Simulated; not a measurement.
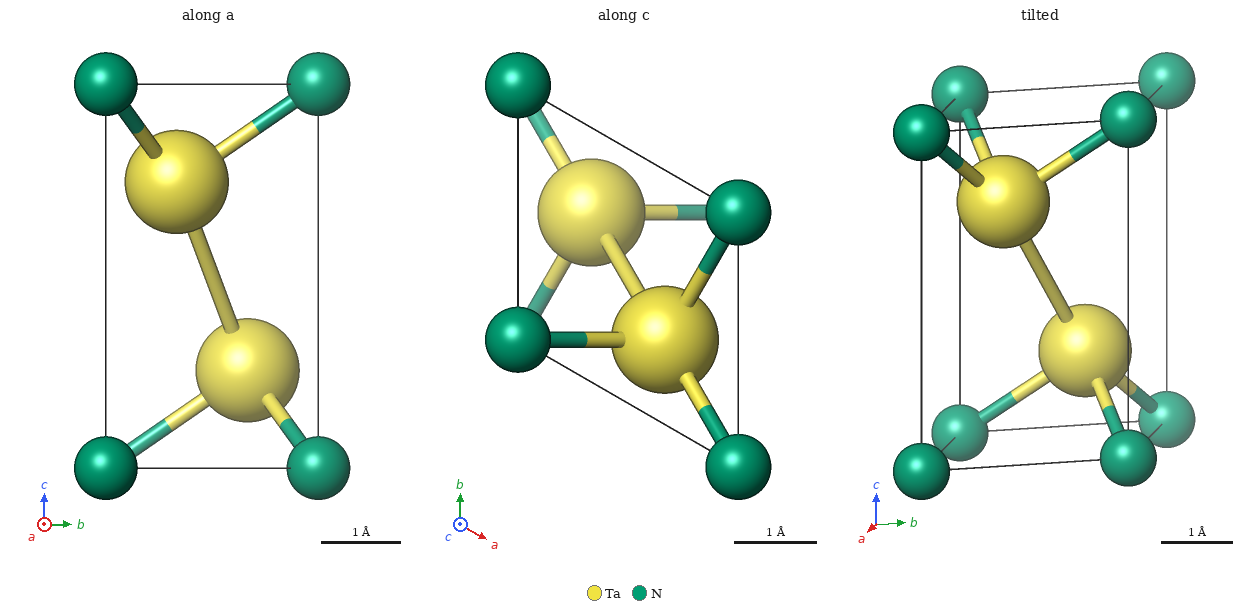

View along the a axis, along the c axis and slightly off an axis, drawn as a ball-and-stick model. The conventional unit cell is outlined; an atom on or near a face, edge or corner is repeated at each equivalent position.

Description:

- The material is Ta$_{2}$N.
- Its lattice is primitive hexagonal, its space group P-3m1 (No. 164).
- The cell has 3 atoms, namely 2 Ta, 1 N.
- By contacts within bonding range, the coordination numbers are Ta 15 and N 6.

Provenance: a structure listed in the Materials Project. Earlier steps of the study, as a rule a relaxation of our own, may have changed the cell and positions, so they can lie some per cent off the listed ones. The program was used for an electronic-structure calculation on it.

At this level of theory the run's own cell isn't at rest (stretched, at -9 GPa), so its distances can differ from those at equilibrium, the more so the softer the solid.

Time and hardware: a run of the PBEsol single point behind this (3 atoms in its input) needed 13 s of wall time on one thread of Intel Xeon at 2.5 GHz (Skylake/Cascade Lake), with a peak memory of 0.34 GiB. The host was shared, so the time is rough. The program was a development build.
